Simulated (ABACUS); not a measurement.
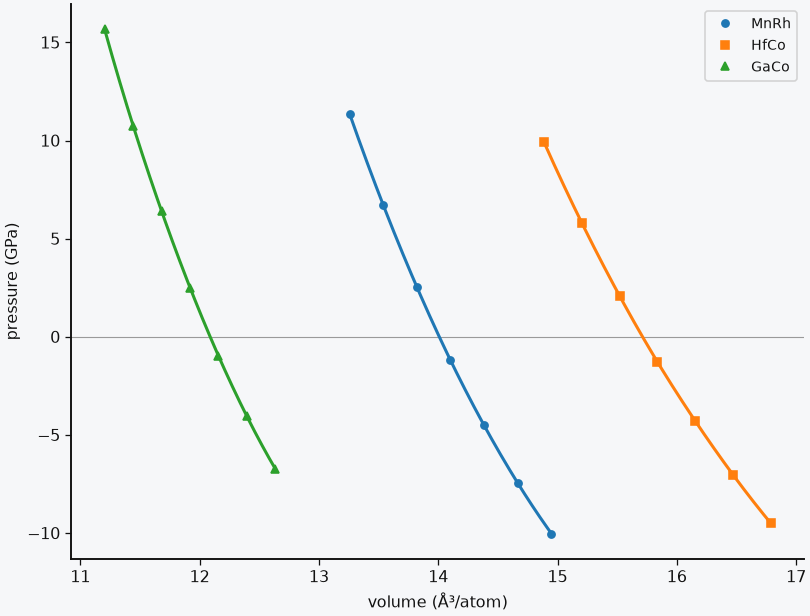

How it was computed, with ABACUS 3.10.1: DFT in plane waves or numerical atomic orbitals with pseudopotentials, collinear spins; energies at scaled volumes of the given cell, shape and fractions fixed, counted from the fit's minimum, third-order Birch-Murnaghan fit. Level: PBE, collinear spin.

```csv
setting,value
occupations,Fermi–Dirac
smearing width,0.05 eV
potentials,PseudoDojo NC SR 0.4.1 PBE standard
```

Figure. Pressure against volume, with one curve for each compound, for GaCo, HfCo and MnRh (all in space group Pm-3m (No. 221)).

Settings that differ: MnRh: density cutoff 5280 eV, wave cutoff 1320 eV, k mesh 9×9×9; HfCo: density cutoff 5440 eV, wave cutoff 1360 eV, k mesh 8×8×8; GaCo: density cutoff 5440 eV, wave cutoff 1360 eV, k mesh 9×9×9.

The fitted equilibrium volumes, smallest first, are GaCo 12.088, MnRh 14.009, HfCo 15.713 Å³/atom. The fitted bulk moduli, smallest first, are HfCo 164.5, GaCo 170.4, MnRh 181.2 GPa. For MnRh, the pressure falls from 11.37 GPa at volume 13.26 Å³/atom to −10.03 GPa at 14.95 Å³/atom, and changes sign near 14.01 Å³/atom. For HfCo, the pressure falls from 9.91 GPa at volume 14.89 Å³/atom to −9.50 GPa at 16.79 Å³/atom, and changes sign near 15.72 Å³/atom. For GaCo, the pressure falls from 15.66 GPa at volume 11.20 Å³/atom to −6.73 GPa at 12.63 Å³/atom, and changes sign near 12.09 Å³/atom.

Caveats: home made orbitals (HfCo, GaCo).

Run times: 24 timed runs behind this (PBE equation of state; inputs of 2 atoms) took 18 s to 3.8 min of wall time each (median 26 s), on 4 MPI ranks of various AMD EPYC and Intel Xeon processors. Launch command: `OMP_NUM_THREADS=1 mpirun -np 4 abacus > log`. The hosts were shared, so the times are rough.
